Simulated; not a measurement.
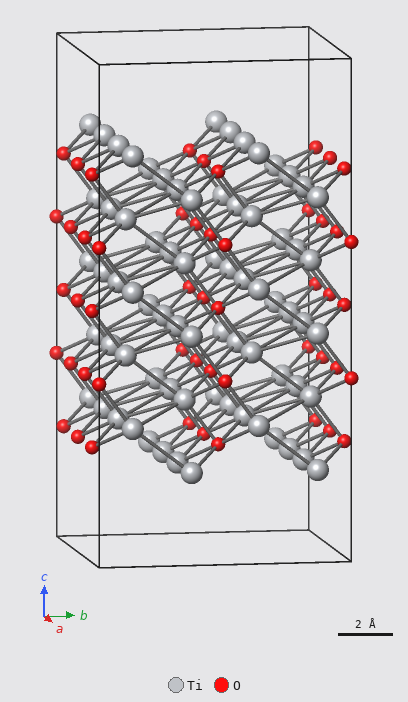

**Figure 1.** The input geometry (ball-and-stick view of the 3 × 2 repeat of the cell, with the vacuum cut short, seen slightly off an axis). An atom can appear more than once, as a periodic image.

## Single-point calculation, with input and output: Ti₂O

- system: Ti₂O (slab, 15 atoms in the cell)
- method: DFT PBE, scalar-relativistic, plane waves, PAW, no spin polarisation

The structure derives from an entry of the Crystallography Open Database. It belongs to a series of runs on one base structure; here: (1 0 0) slab cut from the bulk. Figures and captions count atoms from 1; the log counts them from 0 in places.

**Output**
```
Engine: dft, x86_64-unknown-linux-gnu
Pseudopotentials: kind: paw
Pseudopotential: Ti, paw, valence charge 12, recommended cutoff 420 eV (normal), Ti.paw
Pseudopotential: O, paw, valence charge 6, recommended cutoff 420 eV (normal), O.paw
Functional definition: PBE
  parameter kappa = 0.804
  parameter beta = 0.06672455060314922
  exchange = pbe_x(kappa = kappa, mu = beta*pi^2/3)
  correlation = pbe_c(beta = beta)
Crystal: 15 atoms, lattice volume = 387.065 Å³
Basis set: ecut = 420 eV, 7475 PW (Γ), exchange–correlation on 40×72×384 points (8 copies of the dense FFT grid, shifted against one another)
Bands: 90, of which v1, the nominal top of the filled ones, is band 75 counted from 1 (74 counted from 0)
Symmetry: 2 space group operations
k-points: 28 of 84 (time reversal used)
Non-local potential: Ti, projectors of the file, l = 0: 3, l = 1: 2, l = 2: 3, l = 3: 1
Non-local potential: O, projectors of the file, l = 0: 2, l = 1: 2, l = 2: 1
PAW form: soft (Blöchl's): semilocal exchange-correlation on the pseudo side does not see the compensation charge
PAW one-centre angular grid: Ti, 590 points (default); XC on 64 Gauss nodes
PAW one-centre angular grid: O, 110 points (default); XC on 64 Gauss nodes
Initial density: superposition of atomic densities (neutral atoms: chi_scale 0, normalization atom), corrected by the library's trained network
Initial wavefunctions: pseudopotential atomic-orbital guess
Functional: x = pbe(κ = 0.804, μ = 0.2195149727645171), c = pbe(β = 0.06672455060314922)
SCF iter   1: F=—  HF=-27843.477160 eV  |F-HF|=—  |Δ(HF+E_count)|=         —  Δρ=8.86e-3  dr2=3.19e0  ethr=1.77e-3  p=0.000 e·Å  D=1.88e-13 V/Å  ΔV_dip=-0.00 eV  dr2_dipole=4.76e-9  V_vac-E_F(+/−)=3.24/3.24 eV  ⟨swp⟩=8.5  Hψ=11297  notcnv=0
efield: sawtooth ramp at fractional position 0.9800 (placed from the atoms, in the widest stretch of the axis that holds none; the zero of the levels goes with the place), width 0.0400; the density the first Hamiltonian is built on has a dipole p = 0.000 e·Å; the dipole correction subtracts the counter field D = 1.88e-13 V/Å, which shifts the + side's vacuum level by -0.00 eV against the − side's; the planar-averaged density in the ramp window peaks in size at 6.7e-5 e/Å³
preconditioner: auto → LDOS  [metal: Δε(μ)=0.006 eV  Ē_g=7.212 eV  σ=0.100 eV  W_gap=0.03  n_scr=72 (ndim 8)  ℏωp=15.8 eV  f_vac=0.454  D(μ)=17.63/eV (n_scr^D=174)  β→1.0]
SCF iter   2: F=—  HF=-27843.373189 eV  |F-HF|=—  |Δ(HF+E_count)|=   1.04e-1  Δρ=6.75e-3  dr2=2.27e-1  ethr=1.77e-3  p=-0.000 e·Å  D=-8.62e-6 V/Å  ΔV_dip=0.00 eV  dr2_dipole=6.45e-9  V_vac-E_F(+/−)=3.64/3.64 eV  ⟨swp⟩=2.2  Hψ=3220  notcnv=0  defer=163
SCF iter   3: F=—  HF=-27843.410654 eV  |F-HF|=—  |Δ(HF+E_count)|=   3.75e-2  Δρ=3.43e-3  dr2=2.18e-1  ethr=1.51e-4  p=-0.000 e·Å  D=-6.61e-6 V/Å  ΔV_dip=0.00 eV  dr2_dipole=1.60e-8  V_vac-E_F(+/−)=3.60/3.60 eV  ⟨swp⟩=2.1  Hψ=4439  notcnv=0  defer=164
SCF iter   4: F=—  HF=-27843.399812 eV  |F-HF|=—  |Δ(HF+E_count)|=   1.08e-2  Δρ=1.23e-3  dr2=4.01e-2  ethr=1.45e-4  p=-0.000 e·Å  D=-4.69e-6 V/Å  ΔV_dip=0.00 eV  dr2_dipole=3.25e-9  V_vac-E_F(+/−)=3.67/3.67 eV  ⟨swp⟩=1.4  Hψ=2374  notcnv=0  defer=164
SCF iter   5: F=—  HF=-27843.398292 eV  |F-HF|=—  |Δ(HF+E_count)|=   1.52e-3  Δρ=5.34e-4  dr2=4.04e-3  ethr=2.67e-5  p=-0.000 e·Å  D=-3.36e-6 V/Å  ΔV_dip=0.00 eV  dr2_dipole=9.99e-9  V_vac-E_F(+/−)=3.72/3.72 eV  ⟨swp⟩=2.0  Hψ=2776  notcnv=0  defer=164
SCF iter   6: F=—  HF=-27843.398781 eV  |F-HF|=—  |Δ(HF+E_count)|=   4.89e-4  Δρ=2.90e-4  dr2=6.01e-4  ethr=2.70e-6  p=-0.000 e·Å  D=-1.42e-6 V/Å  ΔV_dip=0.00 eV  dr2_dipole=8.03e-10  V_vac-E_F(+/−)=3.74/3.74 eV  ⟨swp⟩=2.0  Hψ=3135  notcnv=0  defer=164
SCF iter   7: F=—  HF=-27843.399002 eV  |F-HF|=—  |Δ(HF+E_count)|=   2.21e-4  Δρ=1.32e-4  dr2=4.68e-5  ethr=4.01e-7  p=-0.000 e·Å  D=-6.44e-7 V/Å  ΔV_dip=0.00 eV  dr2_dipole=2.45e-10  V_vac-E_F(+/−)=3.75/3.75 eV  ⟨swp⟩=2.0  Hψ=3301  notcnv=0  defer=164
SCF iter   8: F=—  HF=-27843.399618 eV  |F-HF|=—  |Δ(HF+E_count)|=   6.16e-4  Δρ=7.70e-5  dr2=1.64e-5  ethr=3.12e-8  p=-0.000 e·Å  D=-2.79e-7 V/Å  ΔV_dip=0.00 eV  dr2_dipole=7.03e-11  V_vac-E_F(+/−)=3.75/3.75 eV  ⟨swp⟩=2.8  Hψ=3359  notcnv=0  defer=130
SCF iter   9: F=—  HF=-27843.399648 eV  |F-HF|=—  |Δ(HF+E_count)|=   2.96e-5  Δρ=3.73e-5  dr2=1.04e-5  ethr=1.09e-8  p=-0.000 e·Å  D=-3.39e-8 V/Å  ΔV_dip=0.00 eV  dr2_dipole=1.48e-12  V_vac-E_F(+/−)=3.75/3.75 eV  ⟨swp⟩=2.5  Hψ=3019  notcnv=0  defer=130
SCF iter  10: F=—  HF=-27843.399651 eV  |F-HF|=—  |Δ(HF+E_count)|=   3.31e-6  Δρ=1.86e-5  dr2=2.71e-6  ethr=6.93e-9  p=-0.000 e·Å  D=-1.15e-8 V/Å  ΔV_dip=0.00 eV  dr2_dipole=6.19e-14  V_vac-E_F(+/−)=3.75/3.75 eV  ⟨swp⟩=2.0  Hψ=2706  notcnv=0  defer=130
SCF iter  11: F=—  HF=-27843.399652 eV  |F-HF|=—  |Δ(HF+E_count)|=   6.08e-7  Δρ=7.71e-6  dr2=3.14e-7  ethr=1.81e-9  p=0.000 e·Å  D=4.12e-9 V/Å  ΔV_dip=-0.00 eV  dr2_dipole=8.70e-13  V_vac-E_F(+/−)=3.75/3.75 eV  ⟨swp⟩=2.0  Hψ=2877  notcnv=0  defer=130
SCF iter  12: F=-27843.399652 eV  HF=-27843.399652 eV  |F-HF|=4.26e-8  |Δ(HF+E_count)|=   1.40e-7  Δρ=2.80e-6  dr2=7.96e-8  ethr=6.67e-11  p=0.000 e·Å  D=5.22e-9 V/Å  ΔV_dip=-0.00 eV  dr2_dipole=9.48e-13  V_vac-E_F(+/−)=3.75/3.75 eV  ⟨swp⟩=16.6  Hψ=12100  notcnv=0
SCF 1 converged in 12 iterations: F = -27843.399652 eV  dr2 = 7.96e-8
  greatest PAW one-centre occupation: 0.999 electrons in one spin orbital (limit 2), on the Ti atom at site 11 (counted from 0), in its partial waves of l = 0
```

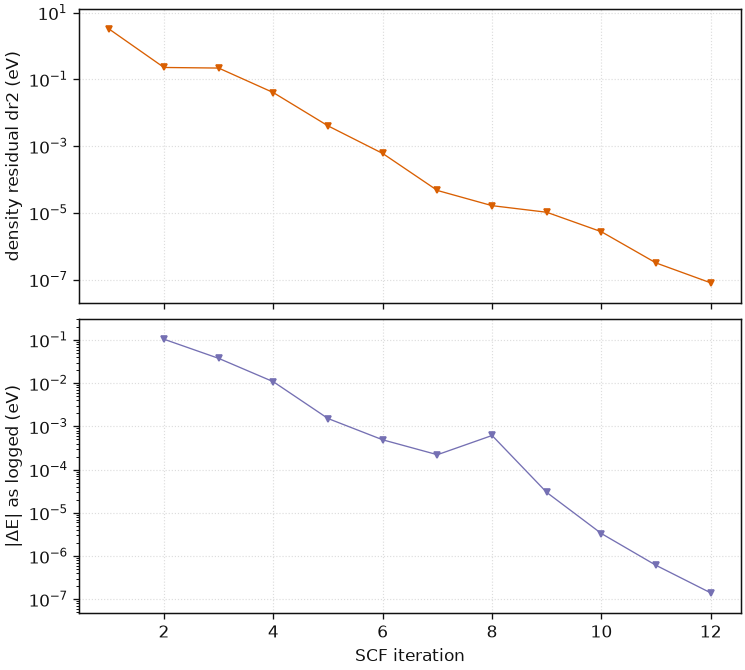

**Figure 2.** Convergence of the self-consistent field: density residual dr2 and size of the energy change against the SCF iteration. The residual falls at every step.

```
SCF converged after 12 iterations
Free energy (F): -27843.399652 eV
Harris-Foulkes:  -27843.399652 eV  (|F-HF|=4.26e-8)
Internal energy: -27843.306283 eV  (E = F + TS)
E sigma→0 (E₀):  -27843.352967 eV
Entropy (-TS):   -0.093369 eV (-6.225 meV/atom)
Fermi energy:    5.357305 eV
Dipole field:    D = 0.000001 V/Å  (p = 0.000002 e·Å, saw-weighted, corrected)
Work function:   Φ+ = 3.7496 eV   Φ− = 3.7496 eV
Levels:          The Fermi level and band energies are counted from a zero that moves with the ramp; work functions are not
--- Per-component energies (eV) ---
  E_band       = -2789.786566
  E_kinetic    = 3598.352150
  E_local      = -182959.643275  (includes V_loc(G=0)·N_el)
  E_nonlocal   = 319.691695
  E_hartree    = 89913.228782
  E_xc         = -1343.692458
  E_vxc        = -1690.807068  (∫ρ·V_xc dr)
  E_paw        = -11264.756840  (= ΣΔE_a)
  E_vpaw       = -1883.935657  (= ΣTr[D̂ρ^β])
  E_aug_tail   = 0.013255  (compensation charges beyond the density's cutoff)
  E_efield     = 0.000000  (sawtooth field / dipole correction)
  E_vefield    = 0.000000  (∫n·V_field dr)
  E_ewald      = 73893.500409
  E_smearing   = -0.093369  (= −TS)
  E_closure    = -0.000000  (closes the sum)
  Σ components = -27843.399652   (vs F -27843.399652, Δ=0.00e0)
--- Forces (eV/Å), atoms counted from 1 ---
  atom   1  Ti     0.00000000     0.84961910     1.27272801
  atom   2  O      0.00000000    -0.56877483    -0.05891906
  atom   3  Ti     0.00000000    -0.54040151    -0.98616341
  atom   4  Ti     0.00000000     0.13574979    -0.29011337
  atom   5  O      0.00000000     0.10407102    -0.08557992
  atom   6  Ti     0.00000000     0.01034392     0.09482108
  atom   7  Ti     0.00000000     0.00284067     0.01667068
  atom   8  O      0.00000000    -0.00000002    -0.00000031
  atom   9  Ti     0.00000000    -0.00284058    -0.01667052
  atom  10  Ti     0.00000000    -0.01034398    -0.09482088
  atom  11  O      0.00000000    -0.10407103     0.08557983
  atom  12  Ti     0.00000000    -0.13574962     0.29011287
  atom  13  Ti     0.00000000     0.54040133     0.98616347
  atom  14  O      0.00000000     0.56877460     0.05891918
  atom  15  Ti     0.00000000    -0.84961910    -1.27272851
  max |Σ_I F_I| component: 8.42e-7 eV/Å
--- Stress (GPa, compression-positive) ---
       -3.863235       0.000000       0.000000
        0.000000      -1.601228      -0.506608
        0.000000      -0.506608      -1.718932
  P = ⅓ Tr σ = -2.3945 GPa (-23.945 kbar)
--- Band table (eV; the first three rows and the last of 28) ---
  k-point 0: bands = ["-52.1088", "-52.1088", "-51.9253", "-51.9246", "-51.8309", "-51.7886", "-51.7280", "-51.7194", "-51.7177", "-51.7121", "-28.5776", "-28.5760", "-28.4883", "-28.4656", "-28.4073", "-28.3228", "-28.3211", "-28.2933", "-28.2426", "-28.2067", "-28.1836", "-28.1690", "-28.1690", "-28.1164", "-28.0481", "-28.0319", "-28.0231", "-27.9692", "-27.9651", "-27.9332", "-27.9146", "-27.9079", "-27.8780", "-27.8603", "-27.8558", "-27.8303", "-27.8261", "-27.8226", "-27.8078", "-27.7932", "-15.6581", "-15.5157", "-15.3529", "-14.6618", "-14.6617", "-2.6621", "-2.1770", "-2.1240", "-1.8500", "-1.5940", "-1.4846", "-1.0525", "-1.0124", "-0.9557", "-0.8723", "-0.7138", "-0.5331", "-0.3902", "-0.1267", "-0.1267", "1.8550", "2.3511", "2.8620", "3.0020", "3.1379", "3.8699", "3.9957", "4.0462", "4.4830", "4.8087", "4.9226", "5.0335", "5.1583", "5.3426", "5.3895", "5.5030", "5.7046", "5.9835", "5.9836", "6.1145", "6.1241", "6.1844", "6.2591", "6.2648", "6.4098", "6.4671", "6.4866", "6.5117", "6.5536", "6.5798"]
  k-point 1: bands = ["-52.1084", "-52.1084", "-51.9242", "-51.9237", "-51.8268", "-51.7861", "-51.7323", "-51.7213", "-51.7197", "-51.7134", "-28.5779", "-28.5768", "-28.4725", "-28.4560", "-28.3981", "-28.3321", "-28.3242", "-28.3180", "-28.2139", "-28.1991", "-28.1683", "-28.1683", "-28.1659", "-28.1251", "-28.0415", "-28.0273", "-28.0195", "-27.9800", "-27.9647", "-27.9283", "-27.9115", "-27.9074", "-27.8775", "-27.8659", "-27.8600", "-27.8525", "-27.8308", "-27.8266", "-27.8110", "-27.8102", "-15.6503", "-15.5128", "-15.3538", "-14.6600", "-14.6598", "-2.6562", "-2.2063", "-2.1547", "-1.9089", "-1.6101", "-1.4565", "-1.0800", "-1.0034", "-0.9881", "-0.8706", "-0.7201", "-0.5158", "-0.3843", "-0.1299", "-0.1296", "2.0715", "2.4957", "2.9448", "3.1034", "3.2398", "3.8624", "4.0194", "4.0692", "4.4556", "4.7791", "4.9468", "5.0053", "5.1271", "5.2845", "5.3582", "5.5096", "5.8373", "5.9570", "5.9638", "6.0027", "6.0507", "6.1004", "6.2153", "6.2579", "6.3155", "6.3439", "6.4148", "6.4865", "6.5947", "6.6951"]
  k-point 2: bands = ["-52.1075", "-52.1075", "-51.9218", "-51.9215", "-51.8157", "-51.7795", "-51.7438", "-51.7297", "-51.7211", "-51.7165", "-28.5807", "-28.5795", "-28.4515", "-28.4395", "-28.3560", "-28.3449", "-28.3275", "-28.3127", "-28.2109", "-28.1793", "-28.1728", "-28.1667", "-28.1667", "-28.0924", "-28.0310", "-28.0158", "-28.0107", "-27.9959", "-27.9524", "-27.9368", "-27.9228", "-27.9034", "-27.9033", "-27.8810", "-27.8758", "-27.8706", "-27.8596", "-27.8419", "-27.8200", "-27.8189", "-15.6327", "-15.5062", "-15.3557", "-14.6557", "-14.6555", "-2.6397", "-2.3613", "-2.1176", "-2.0182", "-1.6532", "-1.4219", "-1.1430", "-1.0444", "-0.9817", "-0.8663", "-0.7360", "-0.4739", "-0.3717", "-0.1367", "-0.1364", "2.6164", "2.8475", "3.1687", "3.4017", "3.5070", "3.8276", "4.0310", "4.1483", "4.3488", "4.7641", "4.9083", "4.9377", "5.0364", "5.1821", "5.3218", "5.4811", "5.5628", "5.7698", "5.7880", "5.8698", "6.0511", "6.1135", "6.2178", "6.2641", "6.3273", "6.3664", "6.4203", "6.5043", "6.6425", "6.6639"]
  k-point 27: bands = ["-52.0746", "-52.0746", "-51.8846", "-51.8846", "-51.7430", "-51.7429", "-51.7289", "-51.7127", "-51.6980", "-51.6980", "-28.5260", "-28.5249", "-28.4923", "-28.4905", "-28.4447", "-28.4280", "-28.4075", "-28.3962", "-28.3561", "-28.3560", "-28.3306", "-28.3168", "-28.2610", "-28.2418", "-28.1577", "-28.1535", "-28.0643", "-28.0494", "-28.0383", "-28.0347", "-27.9802", "-27.9709", "-27.9501", "-27.9492", "-27.9198", "-27.9147", "-27.9062", "-27.8841", "-27.8812", "-27.8671", "-15.3049", "-15.3006", "-15.2860", "-14.4636", "-14.4635", "-2.7072", "-2.6803", "-2.4761", "-2.0302", "-1.8526", "-1.5544", "-1.5377", "-1.5214", "-1.3352", "-1.2141", "-1.0099", "-0.8106", "-0.7847", "-0.2273", "-0.2072", "3.7956", "3.8345", "3.9161", "3.9931", "4.0640", "4.1683", "4.3199", "4.3810", "4.4055", "4.4548", "4.7499", "4.7920", "4.8911", "5.0534", "5.2301", "5.3002", "5.3894", "5.5340", "5.7320", "5.8460", "5.9621", "6.1961", "6.3664", "6.5596", "6.6854", "6.7128", "6.8268", "6.8456", "7.0220", "7.2255"]
```

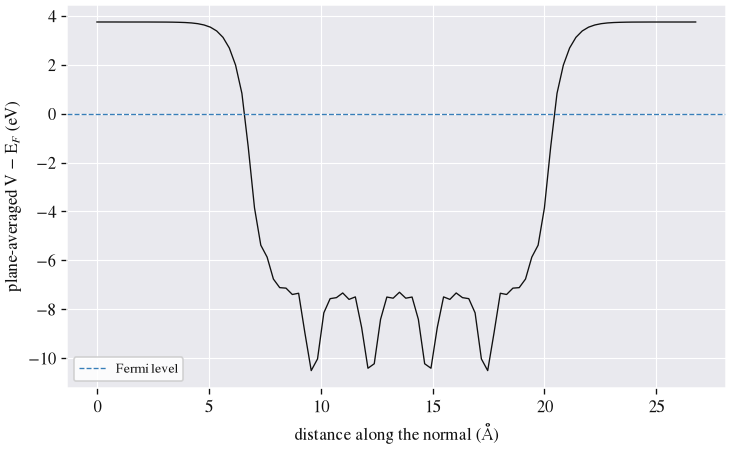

**Figure 3.** Plane average of the electrostatic potential energy of an electron across the cell, from the Fermi level. The vacuum level lies 3.75 eV above the Fermi level.

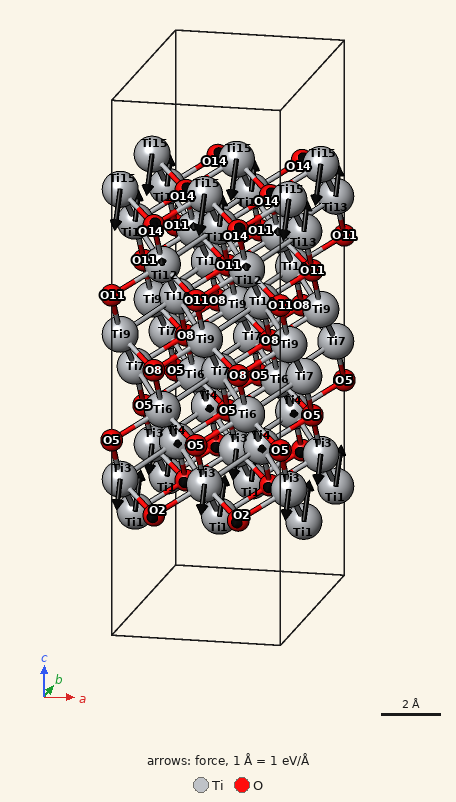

**Figure 4.** Forces on the atoms as black arrows (ball-and-stick view of the 2 × 2 repeat of the cell, with the vacuum cut short, seen slightly off an axis; atoms are numbered from 1 in the order of the input); the smallest are left out. The largest act on Ti1, Ti15 (1.53 eV/Å); Ti3, Ti13 (1.12 eV/Å); O2, O14 (0.57 eV/Å). The geometry is not a stationary point of this energy.

This output came from the following input.

**Input file**
```yaml
crystal:
  lattice:
    - [2.9789705643, 0.0, 0.0]
    - [0.0, 4.8053027689, 0.0]
    - [0.0, 0.0, 27.0393662004]
  atoms:
    - { symbol: Ti, position: [0.0, 0.7338298296, 0.2773733654] }
    - { symbol: O, position: [0.5, 0.0, 0.3091771703] }
    - { symbol: Ti, position: [0.0, 0.2661701704, 0.3409809753] }
    - { symbol: Ti, position: [0.5, 0.7338298296, 0.3727847802] }
    - { symbol: O, position: [0.0, 0.0, 0.4045885852] }
    - { symbol: Ti, position: [0.5, 0.2661701704, 0.4363923901] }
    - { symbol: Ti, position: [0.0, 0.7338298296, 0.4681961951] }
    - { symbol: O, position: [0.5, 0.0, 0.5] }
    - { symbol: Ti, position: [0.0, 0.2661701704, 0.5318038049] }
    - { symbol: Ti, position: [0.5, 0.7338298296, 0.5636076099] }
    - { symbol: O, position: [0.0, 0.0, 0.5954114148] }
    - { symbol: Ti, position: [0.5, 0.2661701704, 0.6272152198] }
    - { symbol: Ti, position: [0.0, 0.7338298296, 0.6590190247] }
    - { symbol: O, position: [0.5, 0.0, 0.6908228297] }
    - { symbol: Ti, position: [0.0, 0.2661701704, 0.7226266346] }
basis:
  ecutwfc: 420
kpoints:
  mp_grid: { grid: [12, 7, 1] }
hamiltonian:
  xc: pbe
scf:
  occupations: { method: gaussian, width: 0.1 }
output:
  forces: true
  stress: true
  eigenvalues: true
efield:
  axis: 3
  dipole_correction: true
  ramp_width: 0.04
```

Launch command:
```bash
dft run input.yaml --threads 2 --pin off --max-ram 5120MiB --backend cpu --events-out ev --progress --plain --runs-dir out
```

**Key numbers**

- outcome: converged
- electrons treated: 150
- free energy: −27843.3997 eV
- work function, top face: 3.75 eV
- work function, bottom face: 3.75 eV
- Fermi energy: 5.357 eV
- gap on the k-point mesh: none (metallic)
- work function (upper face): 3.75 eV
- largest force (length of the vector): 1.530 eV/Å
- hardware: 2 threads of AMD EPYC (Zen 3), 32 GiB of memory available, shared host
- wall time: 88 s (CPU time 2.9 min)
- peak memory: 1.1 GiB
